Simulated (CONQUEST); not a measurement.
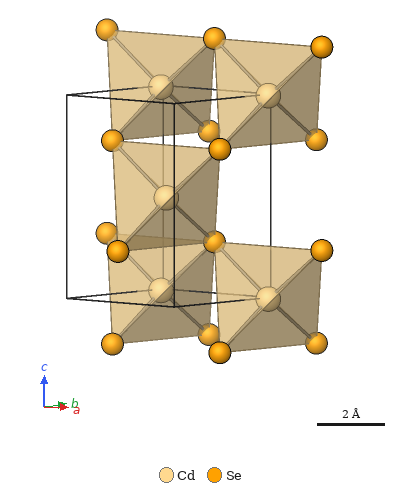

Figure 1. The starting structure (polyhedral view of the cell of the calculation, seen at an oblique angle; polyhedra are completed across the faces of the cell).

## CdSe: geometry relaxation (part 1 of 2)

System: CdSe (P1, 4 atoms in the cell).
Method: Kohn-Sham DFT of a periodic cell, LDA-PZ, PseudoDojo NC LDA, no spin polarisation (CONQUEST 1.3).

The structure derives from a Materials Project entry. It belongs to a series of runs on one base structure; here: atoms moved at random by about 0.1 A.

### Input file
```
IO.Title CdSe
IO.Coordinates coords.dat
IO.FractionalAtomicCoords T
IO.Iprint 2
IO.Iprint_init 1
General.NumberOfSpecies 2
General.PseudopotentialType hamann
General.DistanceUnits A
General.FunctionalType 1
General.DifferentFunctional T
AtomMove.TypeOfRun cg
Grid.GridCutoff 100
DM.SolutionMethod diagon
Diag.MPMesh T
Diag.GammaCentred T
Diag.MPMeshX 4
Diag.MPMeshY 4
Diag.MPMeshZ 3
Diag.kT 0.00183747
minE.SCTolerance 1e-6
SC.MaxIters 100
IO.AtomChargeOutput T
AtomMove.NumSteps 25
AtomMove.WriteExtXYZ T
AtomMove.OutputFreq 1
AtomMove.WriteXSF F
AtomMove.MaxForceTol 1e-3
AtomMove.OptCell T
AtomMove.OptCellMethod 1
AtomMove.StressTolerance 0.2
AtomMove.CGLineMin safe
%block ChemicalSpeciesLabel
1 112.410 Cd
2 78.960 Se
%endblock
```

Hardware: 1 thread of AMD EPYC (Zen 5), 16 GiB of memory available, shared host.

Launched with:
```bash
Conquest
```

### Log
```
Simulation cell dimensions:     4.3420 A  x     4.3420 A  x     6.1405 A

      Atomic coordinates (A )
         Atom         X         Y         Z  Species
            1    0.0357    7.9724   11.5307        1
            2    4.1383    3.8698    5.7288        1
            3    4.0753    8.0265    2.9345        2
            4    8.1779    3.9239    8.7365        2

         Monkhorst-Pack mesh:   4 x   4 x   3 gamma-centred
        This calculation includes non-local pseudopotentials,
         with a maximum core radius of      6.76493762

    Job title: CdSe
    Job to be run: CG cell relaxation

    Ground state search:
      Support functions represented with PAO basis
      1:1 PAO to SF mapping
      Non-spin-polarised electrons
      Solving for the K matrix using diagonalisation
      Using Fermi-Dirac smearing

    Integration grid size:     40 x   40 x   60

    Integration grid spacing:  0.109 A  x 0.109 A  x 0.102 A

    Number of species:  2
    --------------------------------------------------------
    |   #  mass (au)  Charge (e)  SF Rad (A )  NSF  Label  |
    --------------------------------------------------------
    |   1    112.410      20.000        3.691   19  Cd     |
    |   2     78.960      16.000        3.582   18  Se     |
    --------------------------------------------------------
          SCF tolerance:                 0.00000100
          SCF iterations:               100

    The functional used will be LDA PZ81

           radial cut-off to be used is taken to be max PAO cut-off radius for this species:    6.764938

           greatest ang. mom. for making density from PAOs:  2

           radial cut-off to be used is taken to be max PAO cut-off radius for this species:    6.366323

           greatest ang. mom. for making density from PAOs:  2
    Minimum blocs/proc is     1500. Maximum blocs/proc is     1500
    set_atom_dens: In set_atomic_density, electrons :      72.000000000000
 matrix_size & matrix_size_padH =           74          74

    Screened ion int: energy:    -475.211014669453 Ha

    cell_cg_run: starting relaxation with safemin line minimisation
    cell_cg_run: tolerance:   0.2000 GPa Maximum steps:   25
      PulayMixSC: Starting Pulay mixing, A_up =  0.500 A_dn =  0.500
      PulayMixSC: Spin non-polarised calculation.
          Harris-Foulkes Energy            :      -592.959719382870844 Ha
          Free Energy (E-TS)               :      -592.959719618919735 Ha
      PulayMixSC: Pulay iteration     1 residual:              0.11992E-02
          Harris-Foulkes Energy            :      -592.935378183302305 Ha
          Free Energy (E-TS)               :      -592.935410010762325 Ha
      PulayMixSC: Pulay iteration     2 residual:              0.50744E-03
          Harris-Foulkes Energy            :      -592.933763001728039 Ha
          Free Energy (E-TS)               :      -592.933778966238151 Ha
      PulayMixSC: Pulay iteration     3 residual:              0.22415E-03
          Harris-Foulkes Energy            :      -592.933485881698630 Ha
          Free Energy (E-TS)               :      -592.933506361475565 Ha
      PulayMixSC: Pulay iteration     4 residual:              0.15670E-04
          Harris-Foulkes Energy            :      -592.933484595373557 Ha
          Free Energy (E-TS)               :      -592.933504725177727 Ha
      PulayMixSC: Pulay iteration     5 residual:              0.63676E-05
          Harris-Foulkes Energy            :      -592.933484339243932 Ha
          Free Energy (E-TS)               :      -592.933504416256142 Ha
      PulayMixSC: Pulay iteration     6 residual:              0.24392E-06
      PulayMixSC: Reached SCF tolerance of  0.24392E-06 after      6 iterations
      | Number of electrons      =        72.000059
      | GS Energy as E-(1/2)TS   =      -592.933494377750094 Ha
      | Free Energy as E-TS      =      -592.933504416256142 Ha
      |* Harris-Foulkes energy   =      -592.933484339243932 Ha
      |* DFT total energy        =      -592.933484338399012 Ha

      force: Forces on atoms (Ha/A )
      force:  Atom   X              Y              Z
      force:     1  -0.0052724813   0.0066551865   0.0096077092
      force:     2  -0.0052724813   0.0066551865   0.0096077092
      force:     3   0.0047806890  -0.0061340349  -0.0098613299
      force:     4   0.0047806890  -0.0061340349  -0.0098613299

      force: Maximum force :        0.00986133(Ha/A ) on atom         3 in z direction
      force: Force Residual:        0.01269106 Ha/A
      force: Total stress:          3.13152655     1.31490264     2.46616967 GPa
      force: Average pressure:     -2.30419962 GPa

      get_E_and_F: Change in energy during last step of electronic optimisation:  0.25613E-06

    GeomOpt - Iter:    0 MaxStr:   3.13152655 GPa H:    -592.93348434 Ha dH:   0.00000000Ha

      safemin_cell: seeking bracketing triplet of points

      PulayMixSC: Starting Pulay mixing, A_up =  0.500 A_dn =  0.500
      PulayMixSC: Spin non-polarised calculation.
          Harris-Foulkes Energy            :      -592.934327324067681 Ha
          Free Energy (E-TS)               :      -592.934342208751673 Ha
      PulayMixSC: Pulay iteration     1 residual:              0.43095E-04
          Harris-Foulkes Energy            :      -592.934305652159992 Ha
          Free Energy (E-TS)               :      -592.934321344682189 Ha
      PulayMixSC: Pulay iteration     2 residual:              0.89193E-05
          Harris-Foulkes Energy            :      -592.934305121662419 Ha
          Free Energy (E-TS)               :      -592.934320871557020 Ha
      PulayMixSC: Pulay iteration     3 residual:              0.29333E-05
          Harris-Foulkes Energy            :      -592.934304826590733 Ha
          Free Energy (E-TS)               :      -592.934320558801460 Ha
      PulayMixSC: Pulay iteration     4 residual:              0.18875E-06
      PulayMixSC: Reached SCF tolerance of  0.18875E-06 after      4 iterations
      | Number of electrons      =        72.000060
      | GS Energy as E-(1/2)TS   =      -592.934312692696039 Ha
      | Free Energy as E-TS      =      -592.934320558801460 Ha
      |* Harris-Foulkes energy   =      -592.934304826590733 Ha
      |* DFT total energy        =      -592.934304826164635 Ha
      get_E_and_F: Change in energy during last step of electronic optimisation:  0.29507E-06
      PulayMixSC: Starting Pulay mixing, A_up =  0.500 A_dn =  0.500
      PulayMixSC: Spin non-polarised calculation.
          Harris-Foulkes Energy            :      -592.934618911714097 Ha
          Free Energy (E-TS)               :      -592.934632447034687 Ha
[... 47 further cycles ...]
      PulayMixSC: Pulay iteration     1 residual:              0.72475E-05
          Harris-Foulkes Energy            :      -592.935220039485216 Ha
          Free Energy (E-TS)               :      -592.935229703401887 Ha
      PulayMixSC: Pulay iteration     2 residual:              0.17591E-05
          Harris-Foulkes Energy            :      -592.935219934558063 Ha
          Free Energy (E-TS)               :      -592.935229593247868 Ha
      PulayMixSC: Pulay iteration     3 residual:              0.56993E-06
      PulayMixSC: Reached SCF tolerance of  0.56993E-06 after      3 iterations
      | Number of electrons      =        72.000045
      | GS Energy as E-(1/2)TS   =      -592.935224763902966 Ha
      | Free Energy as E-TS      =      -592.935229593247868 Ha
      |* Harris-Foulkes energy   =      -592.935219934558063 Ha
      |* DFT total energy        =      -592.935219933396183 Ha

      force: Forces on atoms (Ha/A )
      force:  Atom   X              Y              Z
      force:     1  -0.0060666621   0.0069246825   0.0047604518
      force:     2  -0.0060666621   0.0069246825   0.0047604518
      force:     3   0.0061302819  -0.0064653871  -0.0045862475
      force:     4   0.0061302819  -0.0064653871  -0.0045862475

      force: Maximum force :        0.00692468(Ha/A ) on atom         2 in y direction
      force: Force Residual:        0.01019394 Ha/A
      force: Total stress:         -0.15449083    -0.14592390     0.06904439 GPa
      force: Average pressure:      0.07712345 GPa

      get_E_and_F: Change in energy during last step of electronic optimisation:  0.10493E-06
      safemin_cell: exit after    5 iterations with enthalpy     -592.9352199346 Ha

    cell_cg_run: simulation cell dimensions:
           7.97997 A  x      8.17778 A  x     11.41436 A

    GeomOpt - Iter:    3 MaxStr:   0.15449083 GPa H:    -592.93521993 Ha dH:  -0.00001186Ha

    Maximum stress:                0.15449083 GPa
    Stress tolerance:              0.20000000 GPa
    Change in stress:              0.05146068 GPa
    Enthalpy change:              -0.00001186 Ha
    Enthalpy tolerance:            0.00001000 Ha

      safemin_cell: seeking bracketing triplet of points

      PulayMixSC: Starting Pulay mixing, A_up =  0.500 A_dn =  0.500
      PulayMixSC: Spin non-polarised calculation.
          Harris-Foulkes Energy            :      -592.935226258899206 Ha
          Free Energy (E-TS)               :      -592.935236464366653 Ha
      PulayMixSC: Pulay iteration     1 residual:              0.69815E-05
          Harris-Foulkes Energy            :      -592.935225961366996 Ha
          Free Energy (E-TS)               :      -592.935236056663030 Ha
      PulayMixSC: Pulay iteration     2 residual:              0.16211E-05
          Harris-Foulkes Energy            :      -592.935226215721286 Ha
          Free Energy (E-TS)               :      -592.935236300148631 Ha
      PulayMixSC: Pulay iteration     3 residual:              0.53720E-06
      PulayMixSC: Reached SCF tolerance of  0.53720E-06 after      3 iterations
      | Number of electrons      =        72.000041
      | GS Energy as E-(1/2)TS   =      -592.935231257935015 Ha
      | Free Energy as E-TS      =      -592.935236300148631 Ha
      |* Harris-Foulkes energy   =      -592.935226215721286 Ha
      |* DFT total energy        =      -592.935226214672412 Ha
      get_E_and_F: Change in energy during last step of electronic optimisation: -0.25435E-06
      PulayMixSC: Starting Pulay mixing, A_up =  0.500 A_dn =  0.500
      PulayMixSC: Spin non-polarised calculation.
          Harris-Foulkes Energy            :      -592.935225559333162 Ha
          Free Energy (E-TS)               :      -592.935235926187829 Ha
      PulayMixSC: Pulay iteration     1 residual:              0.34595E-05
          Harris-Foulkes Energy            :      -592.935225542773196 Ha
          Free Energy (E-TS)               :      -592.935235855260316 Ha
      PulayMixSC: Pulay iteration     2 residual:              0.79648E-06
      PulayMixSC: Reached SCF tolerance of  0.79648E-06 after      2 iterations
      | Number of electrons      =        72.000025
      | GS Energy as E-(1/2)TS   =      -592.935230699016756 Ha
      | Free Energy as E-TS      =      -592.935235855260316 Ha
      |* Harris-Foulkes energy   =      -592.935225542773196 Ha
      |* DFT total energy        =      -592.935225537792576 Ha
      get_E_and_F: Change in energy during last step of electronic optimisation:  0.16560E-07

      safemin_cell: Interpolating minimum
```
